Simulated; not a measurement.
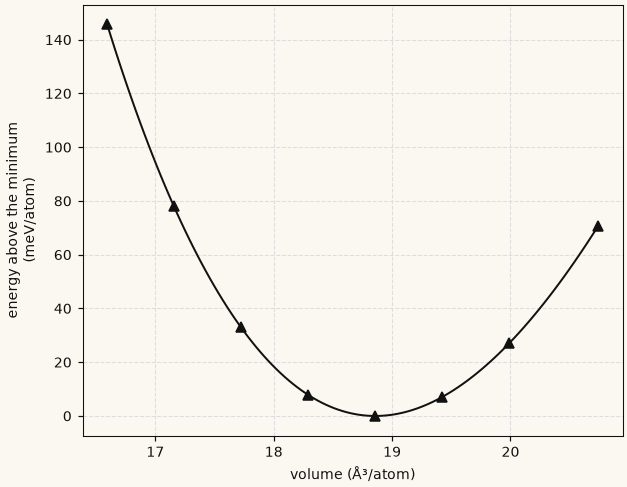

The plot gives the computed energy above the minimum against volume.

Calculation: third-order Birch-Murnaghan fit to density functional energies at scaled volumes of the given relaxed cell, shape and atoms relaxed at each volume (as far as symmetry leaves them free); energies count from the fitted minimum; plane waves with PAW datasets, Γ-centred k mesh. Level: PBEsol, no spin polarisation.

**For which of these solids was it computed?**
A. Hf₂S, P6_3/mmc (No. 194)
B. WS₂, R3m (No. 160)
C. TiH₂, I4/mmm (No. 139)

A, Hf₂S: energy above the minimum from 0.0 meV/atom to 145.7 meV/atom, V0 18.86 Å³/atom, B0 140 GPa. The others give: WS₂, energy above the minimum from 0.0 meV/atom to 5.1 meV/atom, V0 18.23 Å³/atom, B0 15.3 GPa; TiH₂, energy above the minimum from 0.0 meV/atom to 56.7 meV/atom, V0 6.956 Å³/atom, B0 150 GPa.

For WS₂, limits of the calculation: pressure derivative unusual.

Cost: 21 of the runs behind this (inputs of 3 to 6 atoms) needed 27 s to 2.4 min of wall time each (median 81 s), on 1 to 4 threads of Arm Neoverse V1 or Arm Neoverse V2. The hosts were shared, and the program was a development build.
